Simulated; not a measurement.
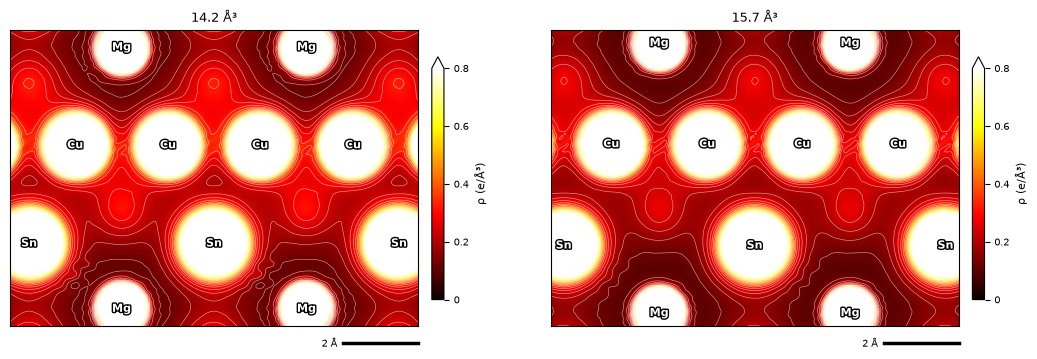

MgCu4Sn. The valence electron density of cells scaled evenly to different volumes (given per atom above each panel), on the (011̄) plane of each (indices in the axes of the cell below), at one length scale and on one colour scale.

Computed without spin polarisation.

Method: DFT r2SCAN, scalar-relativistic, plane waves, PAW.

In a PAW calculation such maps are meaningful between the atoms, not at the nuclei.

The largest cell:

```
Mg Cu Sn
1.0
     0.00000    3.60751    3.60751
     3.60751    0.00000    3.60751
     3.60751    3.60751    0.00000
Mg Cu Sn
1 4 1
Direct
  0.75000 0.75000 0.75000
  0.37553 0.87341 0.37553
  0.37553 0.37553 0.87341
  0.37553 0.37553 0.37553
  0.87341 0.37553 0.37553
  0.00000 0.00000 0.00000
```

| volume (Å³/atom) | Cu–Cu contact in the plane (Å) | ρ at its midpoint (e/Å³) | pressure (GPa) | 
| --- | --- | --- | --- |
| 14.23 | 2.480 | 0.334 | 0.0 | 
| 14.55 | 2.500 | ? | ? | 
| 15.65 | 2.562 | 0.288 | −8.7 | 

> What values belong in the row with question marks?

Over the known rows ln ρ falls by 1.81 per Å of Cu–Cu distance (the line through the two), which gives 0.322 e/Å³ at 2.500 Å; the calculation gives 0.324 e/Å³. For the pressure, a straight line in volume between the neighbouring rows gives −2.0 GPa; the calculation gives −2.5, lower because pressure rises ever faster on compression.

Wall-clock times with 6 atoms in the input: r2SCAN relaxation (2 runs), 1.7 to 2.9 min each; r2SCAN cell relaxation, 3.4 min. They ran on one thread of virtual AMD Turin (Zen 5). Launch command: `dft run input.yaml --threads 1 --pin off --max-ram 2560MiB --backend cpu --events-out ev --progress --plain --runs-dir out`. The times give a sense of scale, and aren't a controlled comparison. The hosts were shared with other jobs. The program was a development build.
